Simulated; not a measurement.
System: Pt, space group Fm-3m (No. 225).

Structure:
```
CELL_PARAMETERS angstrom
0.00000 2.00029 2.00029
2.00029 0.00000 2.00029
2.00029 2.00029 0.00000
ATOMIC_POSITIONS crystal
Pt 0.00000 0.00000 0.00000
```

Calculation: harmonic phonon frequencies at the irreducible points of a q mesh with atoms at rest in the given cell, q in fractions of the reciprocal cell vectors, no long-range term at q = 0, imaginary frequencies are negative, the first points where there are many; plane waves with PAW datasets. Level: PBE, no spin polarisation.

- wave cutoff: 420 eV
- k mesh: 20×20×20
- occupations: Fermi–Dirac
- smearing width: 0.15 eV
- volume relative to the relaxed cell: 1.02
- phonon method: linear response
- q mesh: 2×2×2

What does the calculation give for the phonon frequencies at several wave vectors (in fractions of the reciprocal vectors of the given cell)?

No frequency is imaginary, so the structure is stable to these displacements at the wave vectors computed. The highest mode among the wave vectors computed lies at 172.7 cm⁻¹, at (0 0 −0.5).

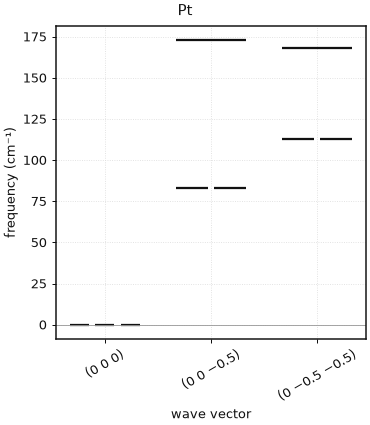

Imaginary frequencies are drawn as negative.

Keep in mind: metal sensitive to the k mesh.

The PBE phonon run behind this needed 66 s (wall time) on one thread of Intel Xeon Platinum 8488C (Sapphire Rapids), with a peak memory of 1.3 GiB. Launch command: `dft run input.yaml --threads 1 --pin off --max-ram 3072MiB --backend cpu --events-out ev --progress --plain --runs-dir out`. The host was shared, so the time is rough. The program was a development build.
